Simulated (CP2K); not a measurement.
## A series of single points on PtTeSe

System: PtTeSe (3 atoms in the cell).
Method: Kohn-Sham DFT of a periodic cell, PBEsol, GTH-PBE with UZH-TZVP basis, no spin polarisation (CP2K 2026.2).

The 6 runs differ only in the geometry, by an even scaling of the cell at fixed fractional positions. The structure derives from a Materials Project entry.

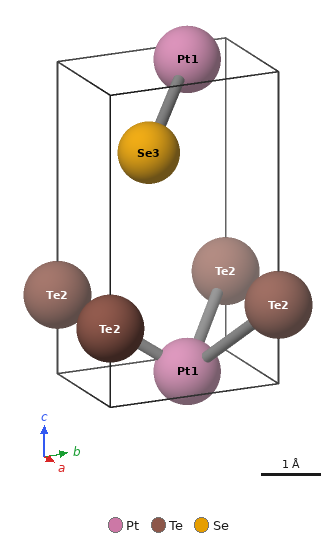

Figure 1. The structure of run 4 (ball-and-stick view of the cell of the calculation, seen slightly off an axis; atoms are numbered from 1 in the order of the input). An atom can appear more than once, as a periodic image.

**Input of run 4**
```
&GLOBAL
  PROJECT teptse_eos
  RUN_TYPE ENERGY_FORCE
  PRINT_LEVEL LOW
&END GLOBAL
&FORCE_EVAL
  METHOD QS
  STRESS_TENSOR ANALYTICAL
  &DFT
    BASIS_SET_FILE_NAME BASIS_MOLOPT_UZH
    POTENTIAL_FILE_NAME POTENTIAL_UZH
    WFN_RESTART_FILE_NAME previous-RESTART.kp
    &MGRID
      CUTOFF 450
      REL_CUTOFF 60
      NGRIDS 5
    &END MGRID
    &QS
      METHOD GPW
      EPS_DEFAULT 1.0E-10
    &END QS
    &KPOINTS
      SCHEME MONKHORST-PACK 8 8 5
      GAMMA_CENTERED T
      SYMMETRY T
      SYMMETRY_BACKEND SPGLIB
    &END KPOINTS
    &SCF
      SCF_GUESS RESTART
      EPS_SCF 1.0E-6
      MAX_SCF 100
      ADDED_MOS 15
      CHOLESKY OFF
      EPS_EIGVAL 1.0E-7
      &DIAGONALIZATION ON
        ALGORITHM STANDARD
      &END DIAGONALIZATION
      &MIXING ON
        METHOD BROYDEN_MIXING
        ALPHA 0.4
        BETA 1.5
        NBUFFER 8
      &END MIXING
      &SMEAR ON
        METHOD FERMI_DIRAC
        ELECTRONIC_TEMPERATURE 580.23
      &END SMEAR
    &END SCF
    &XC
      &XC_FUNCTIONAL
        &GGA_X_PBE_SOL
        &END GGA_X_PBE_SOL
        &GGA_C_PBE_SOL
        &END GGA_C_PBE_SOL
      &END XC_FUNCTIONAL
    &END XC
    &PRINT
      &KPOINTS ON
      &END KPOINTS
      &MULLIKEN ON
      &END MULLIKEN
      &MO ON
        ENERGIES T
        OCCUPATION_NUMBERS T
        &EACH
          QS_SCF 0
        &END EACH
        ADD_LAST NUMERIC
      &END MO
    &END PRINT
  &END DFT
  &SUBSYS
    &CELL
      A 3.9335467535 0.0000000000 0.0000000000
      B -1.9667733767 3.4065514155 0.0000000000
      C 0.0000000000 0.0000000000 5.3777957395
      PERIODIC XYZ
    &END CELL
    &COORD
      SCALED
      Pt  0.3333333333 0.6666666667 0.9924856600
      Te  0.0000000000 0.0000000000 0.2526146700
      Se  0.6666666667 0.3333333333 0.7548986700
    &END COORD
    &KIND Pt
      BASIS_SET TZVP-MOLOPT-PBE-GTH-q18
      POTENTIAL GTH-PBE-q18
    &END KIND
    &KIND Te
      BASIS_SET TZVP-MOLOPT-PBE-GTH-q6
      POTENTIAL GTH-PBE-q6
    &END KIND
    &KIND Se
      BASIS_SET TZVP-MOLOPT-PBE-GTH-q6
      POTENTIAL GTH-PBE-q6
    &END KIND
    &PRINT
      &ATOMIC_COORDINATES ON
      &END ATOMIC_COORDINATES
      &CELL ON
      &END CELL
    &END PRINT
  &END SUBSYS
  &PRINT
    &FORCES ON
    &END FORCES
    &STRESS_TENSOR ON
    &END STRESS_TENSOR
  &END PRINT
&END FORCE_EVAL
```

Command:
```bash
OMP_NUM_THREADS=1 cp2k.psmp -i teptse_eos.inp -o teptse_eos.out
```

Lattice vectors (Å) and fractional positions of run 4:
```
   3.933547    0.000000    0.000000
  -1.966773    3.406551    0.000000
   0.000000    0.000000    5.377796
Pt  0.333333  0.666667  0.992486
Te  0.000000  0.000000  0.252615
Se  0.666667  0.333333  0.754899
```

Run 3 differs from it as follows:
```diff
-      A 3.9335467535 0.0000000000 0.0000000000
-      B -1.9667733767 3.4065514155 0.0000000000
-      C 0.0000000000 0.0000000000 5.3777957395
+      A 3.8814406612 0.0000000000 0.0000000000
+      B -1.9407203306 3.3614262159 0.0000000000
+      C 0.0000000000 0.0000000000 5.3065582689
```

**Results, with one run withheld**

| run | volume per atom (Å³) | free energy per atom, from the lowest run given (meV) | pressure (GPa) |
| --- | --- | --- | --- |
| 1 | 22.137 | 33.58 | 8.35 |
| 2 | 22.608 | 13.55 | 5.34 |
| 3 | 23.079 | ? | ? |
| 4 | 24.021 | 0.00 | −1.84 |
| 5 | 24.492 | 8.23 | −3.72 |
| 6 | 24.962 | 21.67 | −5.39 |

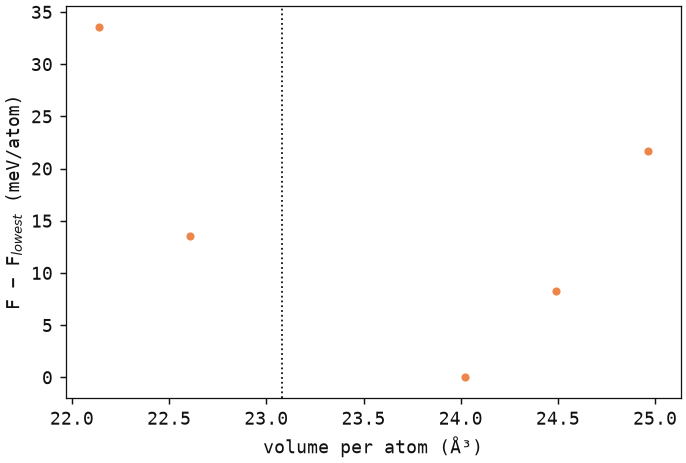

Figure 2. Free energy per atom of the runs given; the dotted line marks run 3.

Fit the runs given and predict run 3.

A cubic polynomial in V^(−2/3) (the Birch–Murnaghan form), fitted to the 5 runs given, misses them by at most 0.01 meV per atom. With x = V^(−2/3) − 0.12154 Å⁻², it reads F = −2.4155 + 67.565 x + 1.2454e+06 x² + 4.4463e+06 x³ (meV per atom). At run 3 it gives 1.88 meV per atom, and the run itself gives 1.88. The slope of the fit gives a pressure −dF/dV of 2.66 GPa there, and the run prints 2.66 GPa. The fit has its minimum at 23.608 Å³ per atom, where V d²F/dV² gives 111 GPa. Cell shape and fractional positions are held, so this is the stiffness under even scaling; the relaxed bulk modulus wasn't computed and can be far lower in a crystal of layers, chains or molecules like this one.

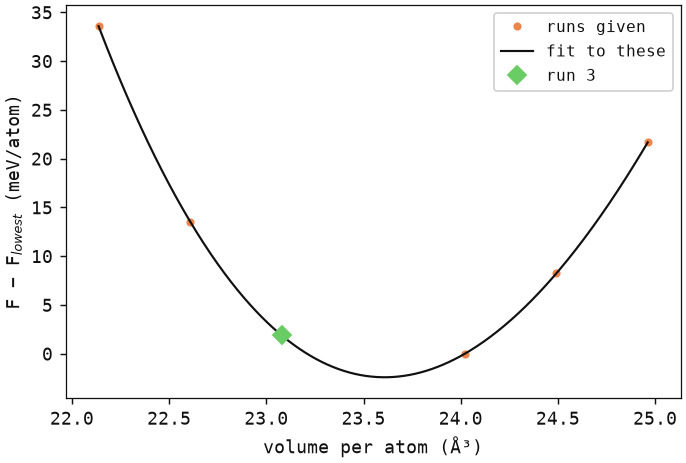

Figure 3. The fit and the withheld run.

**Some lines of the output (run 3)**
```
[...]
 CELL| Volume [angstrom^3]:                                            69.235602
 CELL_REF| Volume [angstrom^3]:                                        69.235602
                        Smear method:                                FERMI_DIRAC
  Step     Update method      Time    Convergence         Total energy    Change
  Fermi energy:                                                 0.29305741177938
  Total energy:                                              -137.68128107106105
  Total energy (extrapolated to T->0):                       -137.68115048357208
 MO| E(Fermi):            0.293057 a.u.          7.974498 eV
 MO| Band gap:            0.131595 a.u.          3.580880 eV
 MO| Band gap:            0.102408 a.u.          2.786664 eV
 MO| Band gap:            0.109424 a.u.          2.977580 eV
 MO| Band gap:            0.156962 a.u.          4.271156 eV
```

Notes: Spin–orbit coupling is left out, which matters for Pt.

Timing: 6 timed runs behind this (PBEsol single point; inputs of 3 atoms) took 24 to 28 s of wall time each (median 25 s), on one thread of Arm Neoverse V1. The hosts were shared with other jobs.
